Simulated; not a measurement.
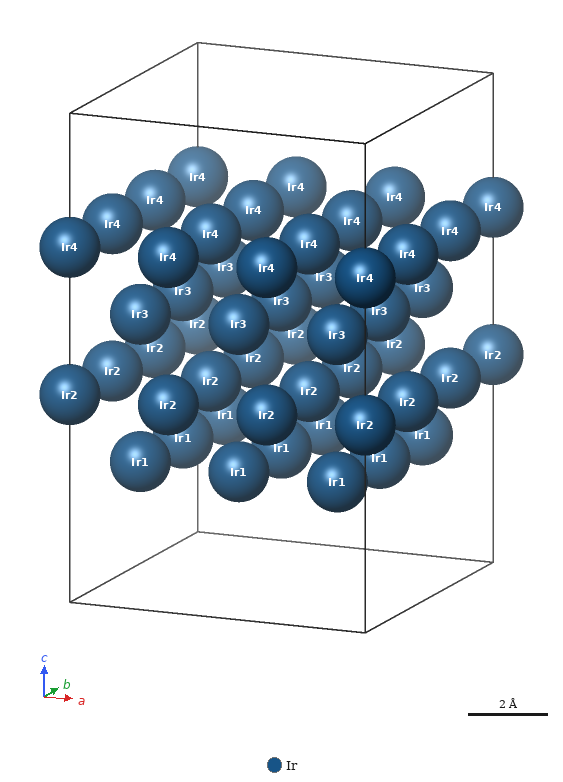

**Figure 1.** The input geometry of run A (spheres-only view of the 3 × 3 repeat of the cell, with the vacuum cut short, seen slightly off an axis; atoms are numbered from 1 in the order of the input). An atom can appear more than once, as a periodic image.

# Ir: a changed input and its effect

System: Ir (slab, 4 atoms in the cell).
Method of run A: DFT r2SCAN, scalar-relativistic, plane waves, PAW, no spin polarisation.

The structure derives from an entry of the Crystallography Open Database. The input holds or restrains some coordinates. Text and figures count atoms from 1; the logs count them from 0 in places.

## Input, run A
```yaml
crystal:
  lattice:
    - [2.7182807111, 0.0, 0.0]
    - [0.0, 2.7182807111, 0.0]
    - [0.0, 0.0, 22.766344172]
  atoms:
    - { symbol: Ir, position: [0.5, 0.5, 0.3733581437] }
    - { symbol: Ir, position: [0.0, 0.0, 0.4577860479] }
    - { symbol: Ir, position: [0.5, 0.5, 0.5422139521] }
    - { symbol: Ir, position: [0.0, 0.0, 0.6266418563] }
basis:
  ecutwfc: 500
kpoints:
  mp_grid: { grid: [11, 11, 1] }
hamiltonian:
  xc: r2scan
scf:
  occupations: { method: gaussian, width: 0.1 }
output:
  forces: true
  eigenvalues: true
  write_density: true
  write_potential: true
  elf: true
  volumetric_format: npy
relax:
  adjacent_minimum: "off"
  f_tol: 0.03
  max_steps: 70
  constraints: [{ sites: [0, 1] }]
efield:
  axis: 3
  dipole_correction: true
  ramp_width: 0.04
```

Launched with:
```bash
dft run input.yaml --threads 2 --pin off --max-ram 5120MiB --backend cpu --events-out ev --progress --plain --runs-dir out
```

Hardware: 2 threads of Intel Xeon @ 2.50GHz (Skylake/Cascade Lake), 32 GiB of memory available, shared host.

## Output, shortened to warnings, some set-up lines, iterations and results (run A)
```
WARN: The output density's exchange-correlation potential varies sharply where the density is thin. Do not read a vacuum level from v_tot or v_xc, or from such a field of the output density. On a cell that repeats whose density bears no net charge and no dipole along the vacuum's axis use v_es (v_loc + v_h of the components); under efield.dipole_correction with no amplitude use v_es + v_field, …
Basis set: ecut = 500 eV, 4151 PW (Γ), exchange–correlation on 80×80×720 points (64 copies of the dense FFT grid, shifted against one another)
Symmetry: 8 space group operations
k-points: 21 of 121
Initial density: superposition of atomic densities (neutral atoms: chi_scale 0, normalization atom), corrected by the library's trained network
[...]
SCF iter   1: F=—  HF=-47791.720797 eV  |F-HF|=—  |Δ(HF+E_count)|=         —  Δρ=9.11e-3  dr2=6.07e-1  dr2_τ=1.16e-1  ethr=1.77e-3  p=0.000 e·Å  D=2.17e-13 V/Å  ΔV_dip=-0.00 …
SCF iter   2: F=—  HF=-47791.804119 eV  |F-HF|=—  |Δ(HF+E_count)|=   8.33e-2  Δρ=2.88e-3  dr2=2.15e-2  dr2_τ=7.74e-3  ethr=8.93e-4  p=-0.000 e·Å  D=-7.48e-7 V/Å  ΔV_dip=0.00 …
SCF iter   3: F=—  HF=-47791.807663 eV  |F-HF|=—  |Δ(HF+E_count)|=   3.54e-3  Δρ=1.81e-3  dr2=1.28e-2  dr2_τ=1.45e-3  ethr=3.16e-5  p=0.000 e·Å  D=5.92e-6 V/Å  ΔV_dip=-0.00 …
SCF iter   4: F=—  HF=-47791.805028 eV  |F-HF|=—  |Δ(HF+E_count)|=   2.63e-3  Δρ=3.52e-4  dr2=4.08e-4  dr2_τ=3.46e-5  ethr=1.88e-5  p=0.000 e·Å  D=2.97e-6 V/Å  ΔV_dip=-0.00 …
SCF iter   5: F=—  HF=-47791.805092 eV  |F-HF|=—  |Δ(HF+E_count)|=   6.45e-5  Δρ=1.39e-4  dr2=8.38e-5  dr2_τ=7.43e-6  ethr=6.00e-7  p=0.000 e·Å  D=1.91e-6 V/Å  ΔV_dip=-0.00 …
[... 36 lines ...]
SCF 5 converged in 3 iterations: F = -47791.855309 eV  dr2 = 2.30e-8
relax step   5: F+E_penalty+E_count = -47791.85530857 eV  Δ(F+E_penalty+E_count) = -2.842e-7 eV  max|allowed force component| = 4.000e-3 eV/Å  Δτ_max = 0.0000 Å  (3 SCF …
SCF iter   1: F=—  HF=-47791.855309 eV  |F-HF|=—  |Δ(HF+E_count)|=         —  Δρ=2.24e-6  dr2=2.30e-8  dr2_τ=7.61e-10  ethr=3.44e-11  p=0.000 e·Å  D=3.89e-5 V/Å  ΔV_dip=-0.00 …
SCF iter   2: F=-47791.855309 eV  HF=-47791.855309 eV  |F-HF|=1.22e-9  |Δ(HF+E_count)|=   1.05e-8  Δρ=1.41e-6  dr2=8.17e-9  dr2_τ=5.28e-10  ethr=3.38e-11  p=0.000 e·Å  …
SCF 6 converged in 2 iterations: F = -47791.855309 eV  dr2 = 8.17e-9
WARN: The output density's exchange-correlation potential varies sharply where the density is thin. Do not read a vacuum level from v_tot or v_xc, or from such a field of the output density. On a cell that repeats whose density bears no net charge and no dipole along the vacuum's axis use v_es …
SCF converged after 2 iterations
Free energy (F): -47791.855309 eV
Harris-Foulkes:  -47791.855309 eV  (|F-HF|=1.22e-9)
Internal energy: -47791.825727 eV  (E = F + TS)
E sigma→0 (E₀):  -47791.840518 eV
Entropy (-TS):   -0.029582 eV (-7.395 meV/atom)
Fermi energy:    4.810596 eV
Dipole field:    D = 0.000076 V/Å  (p = 0.000071 e·Å, saw-weighted, corrected)
Work function:   Φ+ = 5.6487 eV   Φ− = 5.6504 eV
[...]
```

For run B the input was changed thus:
```diff
-basis:
-  ecutwfc: 500
+  hubbard: { sites: [{ species: Ir, l: d, u_eff: 4.0 }], double_counting: amf }
-  write_density: true
-  write_potential: true
-  elf: true
-  volumetric_format: npy
+accuracy: low
```

What does this change do to the results?

The total energies belong to different models, so their difference says nothing on which is more stable or more accurate. The largest force goes from 0.989 to 1.065 eV/Å. The SCF takes 42 iterations over all geometry steps against 35.

## Output, shortened to warnings, some set-up lines, iterations and results (run B)
```
Basis set: ecut = 500 eV, 4151 PW (Γ), exchange–correlation on 60×60×540 points (27 copies of the dense FFT grid, shifted against one another)
Symmetry: 8 space group operations
k-points: 21 of 121
Initial density: superposition of atomic densities (neutral atoms: chi_scale 0, normalization atom)
[...]
SCF iter   1: F=—  HF=-47791.994090 eV  |F-HF|=—  |Δ(HF+E_count)|=         —  Δρ=2.80e-2  dr2=2.06e0  dr2_τ=1.61e-1  ethr=3.02e-3  p=0.000 e·Å  D=1.83e-13 V/Å  ΔV_dip=-0.00 …
SCF iter   2: F=—  HF=-47791.917837 eV  |F-HF|=—  |Δ(HF+E_count)|=   7.63e-2  Δρ=1.28e-2  dr2=4.75e-1  dr2_τ=8.12e-2  ethr=3.02e-3  p=-0.000 e·Å  D=-5.16e-6 V/Å  ΔV_dip=0.00 …
SCF iter   3: F=—  HF=-47792.004304 eV  |F-HF|=—  |Δ(HF+E_count)|=   8.65e-2  Δρ=1.02e-2  dr2=2.84e-1  dr2_τ=7.27e-3  ethr=6.99e-4  p=0.000 e·Å  D=8.41e-6 V/Å  ΔV_dip=-0.00 …
SCF iter   4: F=—  HF=-47792.013824 eV  |F-HF|=—  |Δ(HF+E_count)|=   9.52e-3  Δρ=5.85e-3  dr2=3.32e-2  dr2_τ=4.33e-3  ethr=4.17e-4  p=-0.000 e·Å  D=-1.75e-6 V/Å  ΔV_dip=0.00 …
SCF iter   5: F=—  HF=-47792.015896 eV  |F-HF|=—  |Δ(HF+E_count)|=   2.07e-3  Δρ=2.58e-3  dr2=8.82e-3  dr2_τ=1.01e-3  ethr=4.88e-5  p=-0.000 e·Å  D=-4.49e-6 V/Å  ΔV_dip=0.00 …
[... 43 lines ...]
SCF 5 converged in 4 iterations: F = -47792.077444 eV  dr2 = 3.79e-8
relax step   5: F+E_penalty+E_count = -47792.07744353 eV  Δ(F+E_penalty+E_count) = -9.504e-7 eV  max|allowed force component| = 8.434e-3 eV/Å  Δτ_max = 0.0000 Å  (4 SCF …
SCF iter   1: F=—  HF=-47792.077443 eV  |F-HF|=—  |Δ(HF+E_count)|=         —  Δρ=5.85e-6  dr2=3.79e-8  dr2_τ=8.01e-9  ethr=5.54e-11  p=0.001 e·Å  D=8.82e-4 V/Å  ΔV_dip=-0.02 …
SCF iter   2: F=-47792.077444 eV  HF=-47792.077444 eV  |F-HF|=1.42e-8  |Δ(HF+E_count)|=   7.14e-8  Δρ=4.02e-6  dr2=1.38e-8  dr2_τ=2.27e-9  ethr=5.54e-11  p=0.001 e·Å  …
SCF 6 converged in 2 iterations: F = -47792.077444 eV  dr2 = 1.38e-8
SCF converged after 2 iterations
Free energy (F): -47792.077444 eV
Harris-Foulkes:  -47792.077444 eV  (|F-HF|=1.42e-8)
Internal energy: -47792.055257 eV  (E = F + TS)
E sigma→0 (E₀):  -47792.066350 eV
Entropy (-TS):   -0.022187 eV (-5.547 meV/atom)
Fermi energy:    4.711659 eV
Dipole field:    D = 0.000897 V/Å  (p = 0.000834 e·Å, saw-weighted, corrected)
Work function:   Φ+ = 5.8023 eV   Φ− = 5.8228 eV
Levels:          The Fermi level and band energies are counted from a zero that moves with the ramp; work functions are not
--- Per-component energies (eV) ---
  E_band       = -1788.974016
  E_kinetic    = 2486.900966
  E_local      = -100854.461092  (includes V_loc(G=0)·N_el)
  E_nonlocal   = 298.404521
  E_hartree    = 49242.290011
  E_xc         = -1016.584645
  E_vxc        = -1326.763692  (∫ρ·V_xc dr)
  E_hubbard    = -0.468256  (on-site DFT+U / exact-exchange correction)
  E_vhub       = -0.936505  (the Hubbard potential's part of the band-sum identity)
  E_paw        = -36999.218664  (= ΣΔE_a)
  E_vpaw       = -959.462329  (= ΣTr[D̂ρ^β])
  E_aug_tail   = -0.000058  (compensation charges beyond the density's cutoff)
  E_vtau       = 82.753621  (kinetic-family band-sum trace: ∫τ·v_τ [+ j·A + Jᵃ·Aᵃ] dr)
  E_efield     = 0.000000  (sawtooth field / dipole correction)
  E_vefield    = 0.000203  (∫n·V_field dr)
  E_ewald      = 39052.349535
  E_core_change = -1.267574  (= ΣΔE_core)
  E_smearing   = -0.022187  (= −TS)
  E_closure    = -0.000000  (closes the sum)
  Σ components = -47792.077444   (vs F -47792.077444, Δ=0.00e0)
DFT+U double counting: amf (around mean field; hamiltonian.hubbard.double_counting)
--- Forces (eV/Å), atoms counted from 1 ---
  atom   1  Ir     0.00000000     0.00000000     1.06474716
  atom   2  Ir    -0.00000000     0.00000000    -1.06523964
  atom   3  Ir     0.00000000     0.00000000     0.00838858
  atom   4  Ir     0.00000000     0.00000000    -0.00787845
  max |Σ_I F_I| component: 1.76e-5 eV/Å
Occupation matrices written to [file]
--- Relaxed structure (5 steps of the walk, 4 accepted, 0 SCFs on fresh bases) ---
  F+E_penalty+E_count = -47792.07744353 eV   max|allowed force component| = 8.434e-3 eV/Å
  atoms:
    - { symbol: Ir, position: [0.5, 0.5, 0.37335814370000003] }
    - { symbol: Ir, position: [0.0, 0.0, 0.4577860479] }
    - { symbol: Ir, position: [0.5, 0.5, 0.5442078882065616] }
    - { symbol: Ir, position: [3.4318468766055595e-35, 0.0, 0.6240648673953509] }
settings of this run that can trade accuracy for cost: accuracy: low. Do not mix this run's numbers with those of runs without the same settings; the input reference describes each key
```

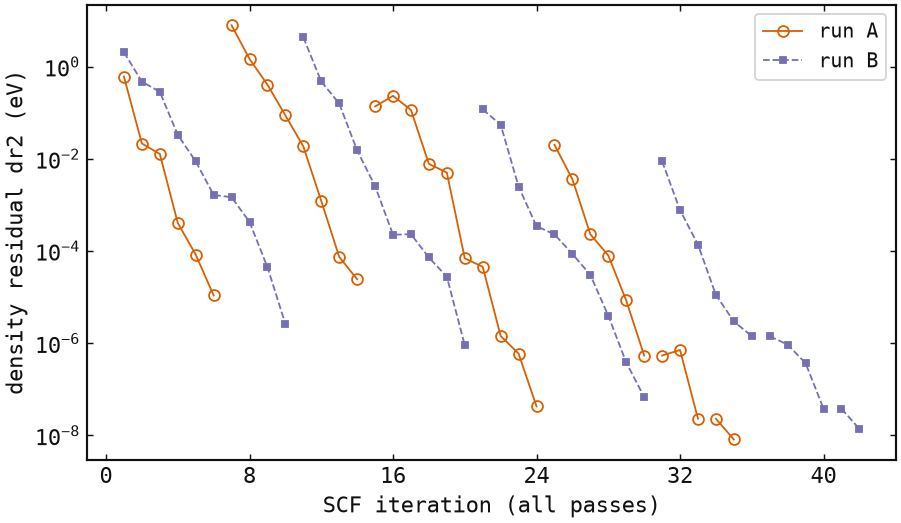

**Figure 2.** Convergence of the two runs: density residual dr2 against the SCF iteration. A break in a curve parts two SCF passes. Run A takes 35 iterations in all, and run B takes 42.

## The two runs side by side

| quantity | run A | run B |
| --- | --- | --- |
| outcome | converged | converged |
| free energy per atom (eV) | −11947.9638 | −11948.0194 |
| energy per atom, smearing taken to zero (eV) | −11947.9601 | −11948.0166 |
| gap on the mesh (eV) | 0.00 | 0.00 |
| work function (eV) | 5.65 | – |
| largest force (eV/Å) | 0.989 | 1.065 |
| SCF iterations | 35 | 42 |
| irreducible k-points | 21 | 21 |
| wall time (shared host) | 95 s | 95 s |

For both runs: Spin–orbit coupling is left out, which matters for Ir. For run A: Warnings: the exchange-correlation potential is rough where the density is thin. For run B: These settings are looser than, or depart from, a standard set-up, so the numbers are not reference values for this system. The input asks for low accuracy.
